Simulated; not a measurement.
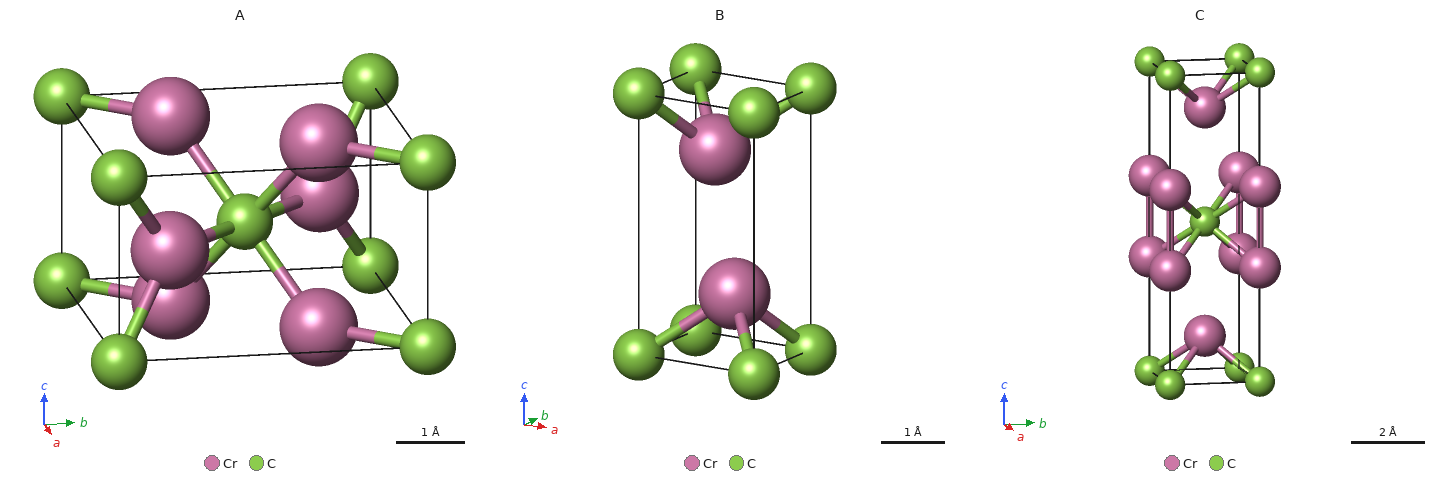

Three structures of Cr$_{2}$C, each relaxed to rest (conventional cells in solid outline, small ones repeated, each panel with its own scale). Method: DFT PBE, scalar-relativistic, plane waves, PAW, without spin polarisation (spin-restricted runs, not always the ground states).

> What are the structures shown?

A: 6 atoms a cell on a primitive tetragonal lattice, P4_2/mnm; B: 3 atoms a cell on a primitive hexagonal lattice, P-3m1; C: 6 atoms a cell on a body-centred tetragonal lattice, I4/mmm.

> Which of these is lowest in energy, and how far above it do the others lie?

B, then A (+57 meV/atom) and C (+359 meV/atom), energies at zero smearing.

> Collect the results in a table.

| panel | structure | E − E(lowest) (meV/atom) | volume (Å³/atom) | gap (eV) |
| --- | --- | --- | --- | --- |
| B | P-3m1 | 0 | 9.8 | metal |
| A | P4_2/mnm | 57 | 10.1 | metal |
| C | I4/mmm | 359 | 9.3 | metal |

Some of these may be structure types tried for this composition rather than known phases, and the most stable form need not be among them. Gaps are taken on the k-mesh, the band path or extra points of each run.

Cost: 3 timed runs behind this (PBE cell relaxation; inputs of 3 to 6 atoms) needed 71 s to 2.5 min of wall time each, on one thread of Arm Neoverse V1 or Arm Neoverse V2 (where recorded). Some hosts were shared, so the times are rough. The program was a development build.
